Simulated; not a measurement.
ZnCdSeS

```
Zn Cd Se S
1.0
     3.84887    0.00000    0.00000
    -1.92444    3.33322    0.00000
     0.00000    0.00000    6.44793
Zn Cd Se S
1 1 1 1
Cartesian
  0.0000 2.2222 6.3489
  0.0000 0.0000 3.3772
  0.0000 2.2222 2.2383
  0.0000 0.0000 5.7804
```

Space group P3m1; a cell that goes back to a database of computed crystals (as listed there, or changed since), not necessarily the ambient phase; started from the database structure prototype, which need not be the ambient phase; changed on purpose from its base cell (hydrostatic strain -4.8%); computed pressure about 14 GPa in this cell.

These are results of DFT, PBE, plane waves, PAW, not measurements.

**What will maps of the valence pseudo-density and electron localisation function show?**

Zn–S (2.29 Å): the density is about 0.55 e/Å³ at the midpoint; the ELF peaks at about 0.90 in the valence shell of S, 0.8 Å from its nucleus, and is about 0.55 at the midpoint.
Zn–Se (2.34 Å): ρ at the midpoint is about 0.55 e/Å³, with its minimum of 0.49 e/Å³ about 1.1 Å from Zn; the ELF is about 0.55 at the midpoint.
Cd–S (2.40 Å): ρ is about 0.53 e/Å³ halfway; the ELF peaks at about 0.85 in the valence shell of S, 0.8 Å from its nucleus, and is about 0.35 at the midpoint.
Cd–Se (2.50 Å): ρ is about 0.49 e/Å³ halfway; the ELF is about 0.35 at the midpoint.

**Metal or insulator at this level of theory?**

It is gapped, with a Kohn–Sham gap of 0.96 eV at the computed k-points (the band edges may lie off the mesh, which would make the gap smaller).

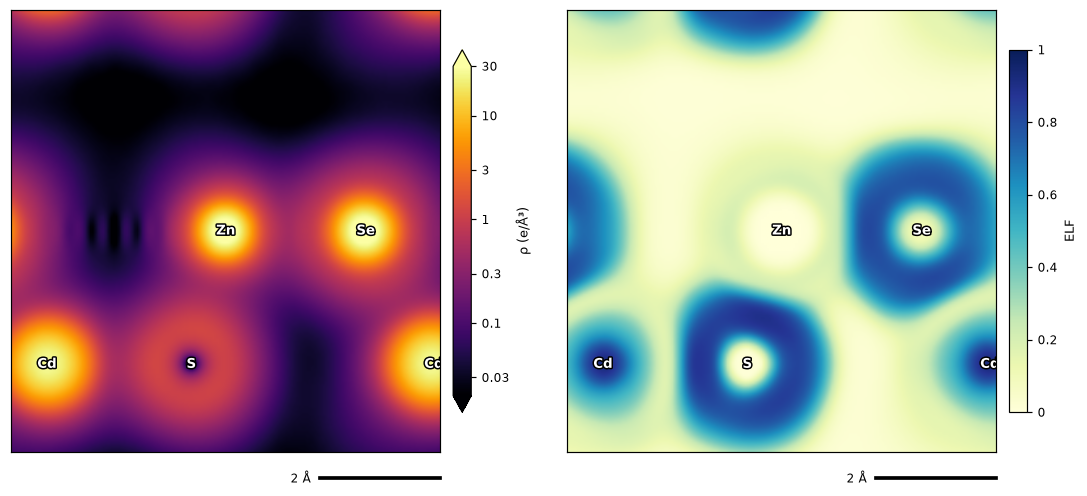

Computed valence pseudo-density and electron localisation function on the (110) plane of the conventional cell, in this order. 

Time and hardware: a run of the PBE single point behind this (4 atoms in its input) took 12 s (wall time) on 4 threads of Arm Neoverse N1, with a peak memory of 0.54 GiB. The command was `dft run input.yaml --threads 4 --pin off --max-ram 4608MiB --backend cpu --events-out ev --progress --plain --runs-dir out`. The host was shared, and the program was a development build.
